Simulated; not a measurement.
Geometry relaxation of AlAs

AlAs (2 atoms in the cell), computed with DFT PBEsol, scalar-relativistic, plane waves, PAW, PAW set soft_1, no spin polarisation.

The structure derives from an entry of the Crystallography Open Database.

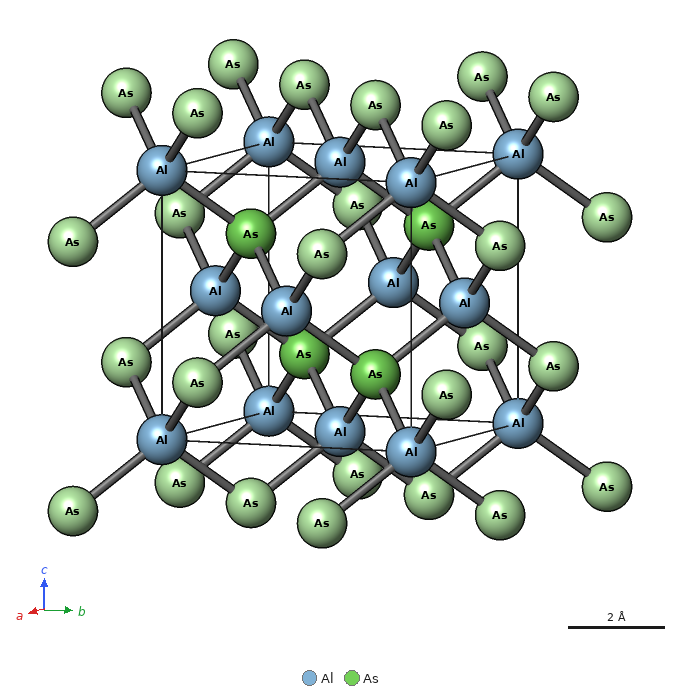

*The starting structure (ball-and-stick view of the cell 4 times as large as that of the calculation, set on its symmetry axes, seen slightly off an axis; neighbours outside the cell are drawn fainter).*

Near neighbours in the crystal (not all of them lie inside the picture): Al has 4 As at 2.45 Å; As has 4 Al at 2.45 Å.

Summary:

| quantity | value |
| --- | --- |
| outcome | converged |
| space group (tolerance 0.01 Å) | F-43m (216) |
| electrons treated | 18 |
| free energy | −5338.4496 eV |
| Fermi energy | 6.611 eV |
| gap on the k-point mesh | 1.34 eV |
| pressure | 0.00 GPa |
| final volume | 45.68 Å³ |
| largest force (length of the vector) at the end | under 0.001 eV/Å |
| final cell | a = 4.012 Å, b = 4.012 Å, c = 4.012 Å, α = 60.00°, β = 60.00°, γ = 60.00° |
| hardware | 2 threads of Arm Neoverse N1, 98 GiB of memory available, shared host |
| wall time | 7.6 s (CPU time 14 s) |
| peak memory | 0.31 GiB |

Remarks:

The program warns: the PAW datasets were made with another functional.

Input file:
```yaml
crystal:
  lattice:
    - [0.0, 2.8304, 2.8304]
    - [2.8304, 0.0, 2.8304]
    - [2.8304, 2.8304, 0.0]
  atoms:
    - { symbol: Al, position: [0.0, 0.0, 0.0] }
    - { symbol: As, position: [0.75, 0.75, 0.75] }
basis:
  ecutwfc: 420
kpoints:
  mp_grid: { grid: [8, 8, 8] }
hamiltonian:
  xc: pbesol
  pseudopotentials: { kind: paw, paw: { folder: soft_1 } }
scf:
  occupations: { method: gaussian, width: 0.02 }
output:
  forces: true
  stress: true
  eigenvalues: true
relax:
  adjacent_minimum: "off"
  f_tol: 0.005
  max_steps: 80
  cell: { stress_tol: 0.05 }
```

Launched with:
```bash
dft run input.yaml --threads 2 --pin off --max-ram 4096MiB --backend cpu --events-out ev --progress --plain --runs-dir out
```

Log:
```
Warning: [file] the record states the generating functional pbe (its physics header spells it `PBE`), which answers neither for hamiltonian.xc's functional nor for the pbesol family's — results may be inconsistent (PPs are generated against a specific XC)
Warning: [file] the record states the generating functional pbe (its physics header spells it `PBE`), which answers neither for hamiltonian.xc's functional nor for the pbesol family's — results may be inconsistent (PPs are generated against a specific XC)
Engine: dft, aarch64-unknown-linux-gnu
Pseudopotentials: kind: paw
Pseudopotential: Al, paw, valence charge 3, recommended cutoff 420 eV (normal), [file]
Pseudopotential: As, paw, valence charge 15, recommended cutoff 420 eV (normal), [file]
Functional definition: PBEsol
  exchange = pbesol_x
  correlation = pbesol_c
Crystal: 2 atoms, lattice volume = 45.350 Å³
Basis set: ecut = 420 eV, 893 PW (Γ), exchange–correlation on 54×54×54 points (8 copies of the dense FFT grid, shifted against one another)
Bands: 13, of which v1, the nominal top of the filled ones, is band 9 counted from 1 (8 counted from 0)
Symmetry: 24 space group operations
Space group: F-43m (ITA 216), of the structure as read, at distance tolerance 3.6e-5 Å
k-points: 29 of 512 (time reversal used)
Non-local potential: Al, projectors of the file, l = 0: 2, l = 1: 2, l = 2: 1
Non-local potential: As, projectors of the file, l = 0: 2, l = 1: 2, l = 2: 3, l = 3: 1
PAW form: soft (Blöchl's): semilocal exchange-correlation on the pseudo side does not see the compensation charge
PAW frozen core: Al, regenerated for the run's functional, and the local potential with it (the file was generated under x = pbe(κ = 0.804, μ = 0.2195149727645171), c = pbe(β = 0.06672455060314922))
PAW frozen core: As, regenerated for the run's functional, and the local potential with it (the file was generated under x = pbe(κ = 0.804, μ = 0.2195149727645171), c = pbe(β = 0.06672455060314922))
PAW one-centre angular grid: Al, 110 points (default); XC on 64 Gauss nodes
PAW one-centre angular grid: As, 590 points (default); XC on 64 Gauss nodes
Initial density: superposition of atomic densities (chi_scale 0.1, normalization cell, long waves kept (reshape's long-wave potential 0.00 eV rms))
Initial wavefunctions: pseudopotential atomic-orbital guess
Functional: x = pbesol(κ = 0.804, μ = 0.12345679012345678), c = pbesol(β = 0.046)
SCF iter   1: F=—  HF=-5338.631833 eV  |F-HF|=—  |Δ(HF+E_count)|=         —  Δρ=3.65e-2  dr2=6.73e-1  ethr=3.10e-3  ⟨swp⟩=5.8  Hψ=2303  notcnv=0
preconditioner: auto → none  [insulator: Δε(μ)=1.772 eV  Ē_g=10.089 eV  σ=0.020 eV  W_gap=1.00  n_scr=14 (ndim 8)  ℏωp=15.6 eV  f_vac=0.000  D(μ)=0.00/eV (n_scr^D=0)  ε∞_Penn≈3.4]
SCF iter   2: F=—  HF=-5338.470890 eV  |F-HF|=—  |Δ(HF+E_count)|=   1.61e-1  Δρ=1.62e-2  dr2=8.63e-2  ethr=3.10e-3  ⟨swp⟩=2.1  Hψ=738  notcnv=0
SCF iter   3: F=—  HF=-5338.452228 eV  |F-HF|=—  |Δ(HF+E_count)|=   1.87e-2  Δρ=4.01e-3  dr2=8.05e-3  ethr=4.80e-4  ⟨swp⟩=3.0  Hψ=754  notcnv=0
SCF iter   4: F=—  HF=-5338.449111 eV  |F-HF|=—  |Δ(HF+E_count)|=   3.12e-3  Δρ=7.91e-4  dr2=1.52e-4  ethr=4.47e-5  ⟨swp⟩=2.0  Hψ=756  notcnv=0
SCF iter   5: F=—  HF=-5338.449104 eV  |F-HF|=—  |Δ(HF+E_count)|=   7.26e-6  Δρ=1.75e-4  dr2=5.23e-6  ethr=8.42e-7  ⟨swp⟩=2.0  Hψ=493  notcnv=0
SCF iter   6: F=—  HF=-5338.449106 eV  |F-HF|=—  |Δ(HF+E_count)|=   2.23e-6  Δρ=2.00e-5  dr2=7.36e-8  ethr=5.56e-10  ⟨swp⟩=3.5  Hψ=1544  notcnv=0
SCF iter   7: F=-5338.449106 eV  HF=-5338.449106 eV  |F-HF|=0.00e0  |Δ(HF+E_count)|=   3.05e-8  Δρ=9.79e-7  dr2=3.79e-10  ethr=4.09e-10  ⟨swp⟩=4.9  Hψ=1655  notcnv=0
SCF 1 converged in 7 iterations: F = -5338.449106 eV  dr2 = 3.79e-10
  greatest PAW one-centre occupation: 0.999 electrons in one spin orbital (limit 2), on the As atom at site 1 (counted from 0), in its partial waves of l = 2
relax step   1: F+E_penalty+E_count = -5338.44910643 eV  Δ(F+E_penalty+E_count) = +0.000e0 eV  max|allowed force component| = 8.544e-17 eV/Å  Δτ_max = 0.0000 Å  P = +0.530 GPa  Ω = 45.350 Å³  (7 SCF iters, dr2 threshold 1.00e-7 eV, accepted)
Crystal: 2 atoms, lattice volume = 45.636 Å³
Initial density: handed on by an earlier stage of this run
Initial wavefunctions: those handed on with the density
iter 1 solved again at ethr=3.21e-7 eV; its pass at ethr=3.10e-3 eV (dr2=5.77e-5 eV) is discarded
SCF iter   1: F=—  HF=-5338.449622 eV  |F-HF|=—  |Δ(HF+E_count)|=         —  Δρ=2.78e-4  dr2=5.32e-5  ethr=3.21e-7  ⟨swp⟩=2.0  Hψ=2543  notcnv=0
preconditioner: auto → none  [insulator: Δε(μ)=1.339 eV  Ē_g=9.840 eV  σ=0.020 eV  W_gap=1.00  n_scr=14 (ndim 8)  ℏωp=15.5 eV  f_vac=0.002  D(μ)=0.00/eV (n_scr^D=0)  ε∞_Penn≈3.5]
SCF iter   2: F=—  HF=-5338.449607 eV  |F-HF|=—  |Δ(HF+E_count)|=   1.51e-5  Δρ=1.15e-4  dr2=6.67e-6  ethr=2.96e-7  ⟨swp⟩=2.4  Hψ=484  notcnv=0
SCF iter   3: F=—  HF=-5338.449605 eV  |F-HF|=—  |Δ(HF+E_count)|=   1.47e-6  Δρ=2.72e-5  dr2=6.16e-7  ethr=3.70e-8  ⟨swp⟩=2.6  Hψ=633  notcnv=0
SCF iter   4: F=-5338.449605 eV  HF=-5338.449605 eV  |F-HF|=4.48e-9  |Δ(HF+E_count)|=   2.58e-7  Δρ=7.73e-6  dr2=1.70e-8  ethr=1.11e-9  ⟨swp⟩=5.3  Hψ=1808  notcnv=0
SCF 2 converged in 4 iterations: F = -5338.449605 eV  dr2 = 1.70e-8
relax step   2: F+E_penalty+E_count = -5338.44960480 eV  Δ(F+E_penalty+E_count) = -4.984e-4 eV  max|allowed force component| = 2.436e-17 eV/Å  Δτ_max = 0.0000 Å  P = +0.066 GPa  Ω = 45.636 Å³  energy of the carried Pulay correction = -3.246e-5 eV  (4 SCF iters, dr2 threshold 2.00e-7 eV, accepted)
Crystal: 2 atoms, lattice volume = 45.677 Å³
iter 1 solved again at ethr=6.73e-9 eV; its pass at ethr=3.10e-3 eV (dr2=1.21e-6 eV) is discarded
SCF iter   1: F=—  HF=-5338.449610 eV  |F-HF|=—  |Δ(HF+E_count)|=         —  Δρ=4.12e-5  dr2=1.13e-6  ethr=6.73e-9  ⟨swp⟩=2.0  Hψ=2541  notcnv=0
preconditioner: auto → none  [insulator: Δε(μ)=1.343 eV  Ē_g=9.836 eV  σ=0.020 eV  W_gap=1.00  n_scr=14 (ndim 8)  ℏωp=15.5 eV  f_vac=0.001  D(μ)=0.00/eV (n_scr^D=0)  ε∞_Penn≈3.5]
SCF iter   2: F=—  HF=-5338.449609 eV  |F-HF|=—  |Δ(HF+E_count)|=   1.12e-6  Δρ=1.86e-5  dr2=1.65e-7  ethr=6.30e-9  ⟨swp⟩=2.3  Hψ=483  notcnv=0
SCF iter   3: F=—  HF=-5338.449609 eV  |F-HF|=—  |Δ(HF+E_count)|=   1.51e-8  Δρ=4.64e-6  dr2=1.82e-8  ethr=9.18e-10  ⟨swp⟩=2.7  Hψ=638  notcnv=0
SCF iter   4: F=-5338.449609 eV  HF=-5338.449609 eV  |F-HF|=1.99e-10  |Δ(HF+E_count)|=   6.86e-9  Δρ=1.24e-6  dr2=4.21e-10  ethr=6.13e-11  ⟨swp⟩=4.0  Hψ=1199  notcnv=0
SCF 3 converged in 4 iterations: F = -5338.449609 eV  dr2 = 4.21e-10
relax step   3: F+E_penalty+E_count = -5338.44960883 eV  Δ(F+E_penalty+E_count) = -4.030e-6 eV  max|allowed force component| = 2.392e-17 eV/Å  Δτ_max = 0.0000 Å  P = +0.001 GPa  Ω = 45.677 Å³  energy of the carried Pulay correction = -3.713e-5 eV  (4 SCF iters, dr2 threshold 1.10e-8 eV, accepted)
Initial wavefunctions: pseudopotential atomic-orbital guess (no wavefunctions were taken with the density)
iter 1 solved again at ethr=1.30e-7 eV; its pass at ethr=3.10e-3 eV (dr2=2.34e-5 eV) is discarded
SCF iter   1: F=—  HF=-5338.449645 eV  |F-HF|=—  |Δ(HF+E_count)|=         —  Δρ=3.94e-6  dr2=1.95e-9  ethr=1.30e-7  ⟨swp⟩=3.0  Hψ=3329  notcnv=0
eigensolver tolerance schedule: the retry pair's looser diagonalisation over-reported the residual by 12005.46 of it (diagonalisation noise at 1.02 of the residual, at the tolerance the schedule requests for it); recorded, not acted on — ethr = c·dr2/N_el stays at c = 1.0e-1
preconditioner: auto → none  [insulator: Δε(μ)=1.343 eV  Ē_g=9.837 eV  σ=0.020 eV  W_gap=1.00  n_scr=14 (ndim 8)  ℏωp=15.5 eV  f_vac=0.001  D(μ)=0.00/eV (n_scr^D=0)  ε∞_Penn≈3.5]
SCF iter   2: F=—  HF=-5338.449644 eV  |F-HF|=—  |Δ(HF+E_count)|=   7.10e-7  Δρ=2.15e-6  dr2=5.76e-10  ethr=1.08e-11  ⟨swp⟩=2.8  Hψ=690  notcnv=0
SCF iter   3: F=—  HF=-5338.449644 eV  |F-HF|=—  |Δ(HF+E_count)|=   1.24e-9  Δρ=5.51e-7  dr2=5.32e-11  ethr=3.20e-12  ⟨swp⟩=2.0  Hψ=493  notcnv=0
SCF iter   4: F=-5338.449644 eV  HF=-5338.449644 eV  |F-HF|=3.64e-12  |Δ(HF+E_count)|=  8.00e-11  Δρ=1.03e-7  dr2=1.86e-12  ethr=1.00e-12  ⟨swp⟩=5.9  Hψ=1491  notcnv=0
SCF 4 converged in 4 iterations: F = -5338.449644 eV  dr2 = 1.86e-12
relax step   4: F+E_penalty+E_count = -5338.44964404 eV  Δ(F+E_penalty+E_count) = -3.521e-5 eV  max|allowed force component| = 2.392e-17 eV/Å  Δτ_max = 0.0000 Å  P = +0.002 GPa  Ω = 45.677 Å³  stress off target by 2.27e-3 GPa  SCF on the basis re-selected at this cell (its energy is not comparable with the rows above)  (4 SCF iters)
```

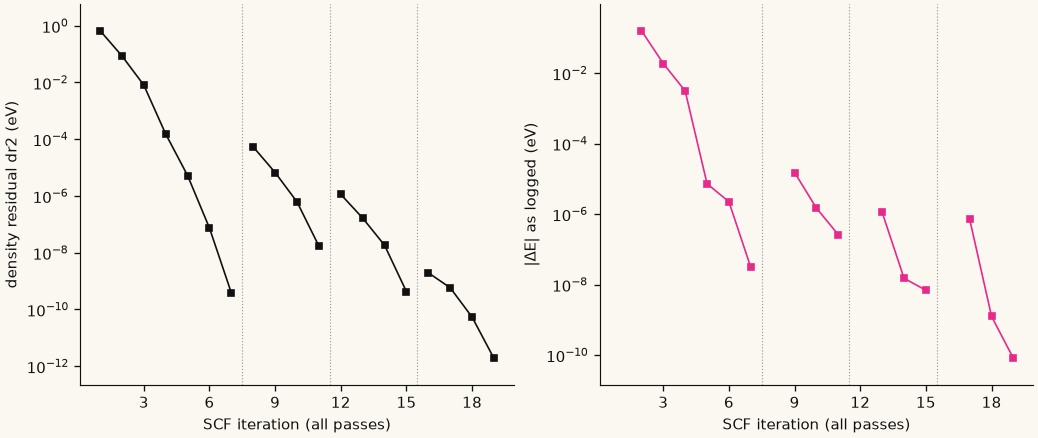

*Convergence of the self-consistent field: density residual dr2 and size of the energy change against the SCF iteration. The dotted lines part the SCF passes of the relaxation: geometry steps, rejected trials and re-solves on a re-selected basis.*

The passes take 7, 4, 4 and 4 iterations.

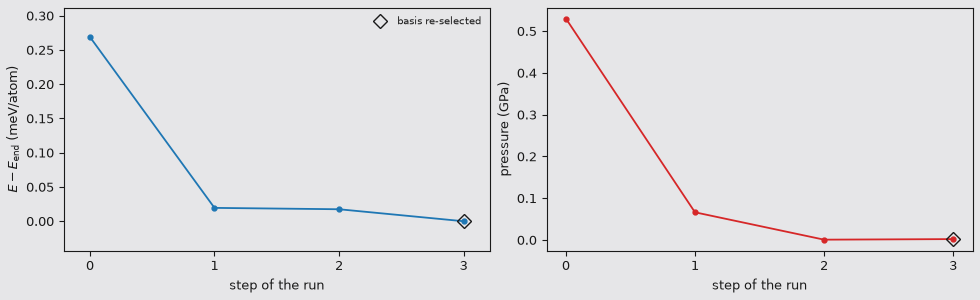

*Progress of the relaxation, step by step (the first geometry is step 0 here and step 1 in the log).*

After 2 geometry steps the energy has fallen by 0.3 meV per atom. All forces vanish by symmetry, so only the cell relaxes. The pressure goes from 0.53 to 0.00 GPa. No atom moves by more than 0.005 Å relative to the cell. The volume changes by +0.7 %, with a = b = c 5.661 → 5.674 Å (+0.2 %). Distances before and after: Al1–As2 2.451 → 2.457 Å. The space group stays F-43m (No. 216). A last SCF at the same geometry on a re-selected plane-wave basis shifts the energy by next to nothing (0.0 meV per atom). (Atoms are counted from 1 in the order of the input.)

```
basis re-selected at this cell: Δ(F+E_penalty+E_count) = -3.521e-5 eV, ΔP = +0.001 GPa vs the last step (what re-selecting the basis moved, of the pressure what is left beyond the Pulay correction that the steps carried, after the strain that the cell walked since its last selection, with what the two solves' SCF thresholds leave and, on support functions, any second-order correction that the steps lacked; it is no measure of the basis error at this ecutwfc). This SCF's stress stands 2.27e-3 GPa from its target on what of the cell is left free (relax.cell.stress_tol is 5.00e-2 GPa) and its largest allowed force component is 2.39e-17 eV/Å (relax.f_tol is 5.00e-3 eV/Å): within both
SCF converged after 4 iterations
Free energy (F): -5338.449644 eV
Harris-Foulkes:  -5338.449644 eV  (|F-HF|=3.64e-12)
Internal energy: -5338.449644 eV  (E = F + TS)
E sigma→0 (E₀):  -5338.449644 eV
Fermi energy:    6.611046 eV
--- Per-component energies (eV) ---
  E_band       = -274.457669
  E_kinetic    = 120.656349
  E_local      = -2386.859987  (includes V_loc(G=0)·N_el)
  E_nonlocal   = -381.804725
  E_hartree    = 1296.808366
  E_xc         = -107.328697
  E_vxc        = -103.036560  (∫ρ·V_xc dr)
  E_paw        = -2428.059879  (= ΣΔE_a)
  E_vpaw       = -117.029409  (= ΣTr[D̂ρ^β])
  E_aug_tail   = -0.000007  (compensation charges beyond the density's cutoff)
  E_ewald      = -1452.846634
  E_core_change = 0.985569  (= ΣΔE_core)
  E_smearing   = -0.000000  (= −TS)
  E_closure    = -0.000000  (closes the sum)
  Σ components = -5338.449644   (vs F -5338.449644, Δ=0.00e0)
--- Forces (eV/Å), atoms counted from 1 ---
  atom   1  Al    -0.00000000    -0.00000000     0.00000000
  atom   2  As     0.00000000     0.00000000     0.00000000
  max |Σ_I F_I| component: 4.47e-17 eV/Å
--- Stress (GPa, compression-positive) ---
        0.002269      -0.000000      -0.000000
       -0.000000       0.002269       0.000000
       -0.000000       0.000000       0.002269
  P = ⅓ Tr σ = 0.0023 GPa (0.023 kbar)
--- Band table (eV; the first three rows and the last of 29) ---
  k-point 0: bands = ["-28.4735", "-28.4735", "-28.4735", "-28.4632", "-28.4632", "-5.9062", "5.9393", "5.9393", "5.9393", "7.8489", "10.2016", "10.2016", "10.2016"]
  k-point 1: bands = ["-28.4735", "-28.4734", "-28.4734", "-28.4632", "-28.4632", "-5.7547", "4.4973", "5.7797", "5.7797", "8.6274", "10.4812", "10.4812", "10.5737"]
  k-point 2: bands = ["-28.4733", "-28.4730", "-28.4730", "-28.4631", "-28.4631", "-5.3346", "2.5484", "5.4649", "5.4649", "8.4682", "10.8157", "10.8157", "12.2735"]
  k-point 28: bands = ["-28.4732", "-28.4727", "-28.4717", "-28.4634", "-28.4627", "-3.9313", "0.8806", "2.7614", "3.1159", "10.1721", "11.5262", "11.5646", "11.9153"]
--- Relaxed structure (3 steps of the walk, 3 accepted, 1 SCFs on fresh bases) ---
  F+E_penalty+E_count = -5338.44964404 eV   max|allowed force component| = 2.392e-17 eV/Å   (the final SCF, on the basis selected at the relaxed cell)
  cell:  # Å, volume = 45.6771 Å³
    - [-4.331066227961251e-34, 2.8371980118621574, 2.8371980118621574]
    - [2.8371980118621574, 5.044418312566634e-33, 2.8371980118621574]
    - [2.8371980118621574, 2.8371980118621574, 3.388422401875567e-33]
  atoms:
    - { symbol: Al, position: [7.144666625235295e-34, -7.144666625235295e-34, -8.051925879233428e-34] }
    - { symbol: As, position: [0.75, 0.75, 0.75] }
```

Trajectory as extended XYZ (Å, eV, eV/Å), 4 frames, from step=1 to step=4:
```
2
Lattice="0.0000 2.8304 2.8304 2.8304 0.0000 2.8304 2.8304 2.8304 0.0000" Properties=species:S:1:pos:R:3:forces:R:3 step=1 energy=-5338.44911 pressure_GPa=0.53
Al    0.0000    0.0000    0.0000    0.0000   0.0000   0.0000
As    4.2456    4.2456    4.2456    0.0000   0.0000   0.0000
2
Lattice="0.0000 2.8363 2.8363 2.8363 0.0000 2.8363 2.8363 2.8363 0.0000" Properties=species:S:1:pos:R:3:forces:R:3 step=2 energy=-5338.44960 pressure_GPa=0.07
Al    0.0000    0.0000    0.0000    0.0000   0.0000   0.0000
As    4.2545    4.2545    4.2545    0.0000   0.0000   0.0000
2
Lattice="0.0000 2.8372 2.8372 2.8372 0.0000 2.8372 2.8372 2.8372 0.0000" Properties=species:S:1:pos:R:3:forces:R:3 step=3 energy=-5338.44961 pressure_GPa=0.00
Al    0.0000    0.0000    0.0000    0.0000   0.0000   0.0000
As    4.2558    4.2558    4.2558    0.0000   0.0000   0.0000
2
Lattice="0.0000 2.8372 2.8372 2.8372 0.0000 2.8372 2.8372 2.8372 0.0000" Properties=species:S:1:pos:R:3:forces:R:3 step=4 energy=-5338.44964 pressure_GPa=0.00
Al    0.0000    0.0000    0.0000    0.0000   0.0000   0.0000
As    4.2558    4.2558    4.2558    0.0000   0.0000   0.0000
```
